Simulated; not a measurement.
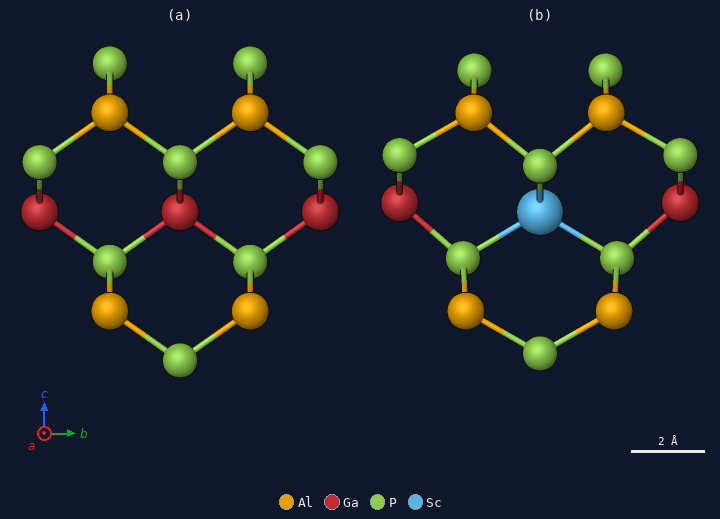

Left: perfect AlGaP2. Right: the same region with one point defect, after relaxing the atoms in a supercell of 16 sites. Style: ball-and-stick. Shown: the atoms within 4.6 Å of one point, in a slice 4.2 Å thick across the line of sight, along the a axis.

These are results of DFT PBE, scalar-relativistic, plane waves, PAW, not measurements. Settings: plane-wave cutoff 420 eV; k-point mesh 1 × 1 × 1; occupations gaussian; smearing width 0.01 eV; collinear spin. The cell is small and the k-mesh coarse, so the numbers are rough. A uniform background neutralises the charged cell. The axes drawn are those of the host's conventional cell.

Q: Which defect is it?

A: A gallium atom is replaced by scandium.

The charge state of the cell is +1.

Q: How does the lattice respond?

A: In the host the Ga atom has 4 P at 2.39 Å; the Sc atom ends with 4 P at 2.49 Å. Of the host's atoms, a gallium atom moves furthest from its site, by 0.26 Å.

Wall-clock times with 16 atoms in the input, where recorded: PBE single point, 0.91 s; PBE relaxation, 11 s. They ran on 4 threads of Arm Neoverse V1. This isn't a like-for-like benchmark. The machines were shared with other jobs. The program was a development build.
